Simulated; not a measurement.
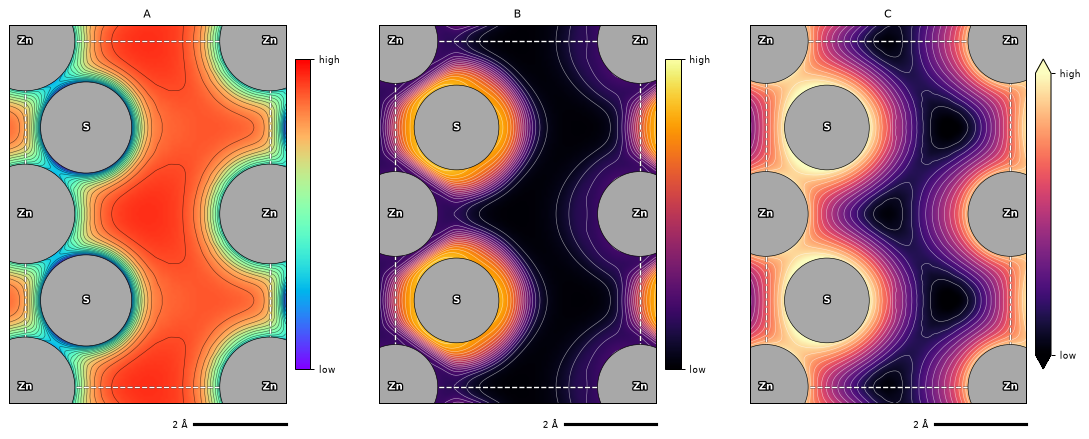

ZnS: 3 fields on the (101) plane of the conventional cell, with unlabelled colour scales. Grey discs cover the atomic cores.

Space group F-43m; a cell that goes back to a database of computed crystals (as listed there, or changed since), not necessarily the ambient phase.

The calculation used DFT PBEsol, scalar-relativistic, plane waves, PAW.

Q: The panels show electron localisation function, electrostatic potential energy of an electron and valence pseudo-density in some order. Assign them.

A: Panel A: electrostatic potential energy of an electron (low next to the atoms, rising into the space between them). Panel B: electron localisation function. Panel C: valence pseudo-density. From the grid: Zn–S (2.32 Å): ρ is about 0.53 e/Å³ halfway; the ELF peaks at about 0.90 in the valence shell of S, 0.8 Å from its nucleus, and is about 0.55 at the midpoint.

Cost: the PBEsol cell relaxation behind this (2 atoms in its input) took 1.5 s on 8 threads of Arm Neoverse V2, with a peak memory of 0.37 GiB. The host was shared, so the time is rough. The program was a development build.
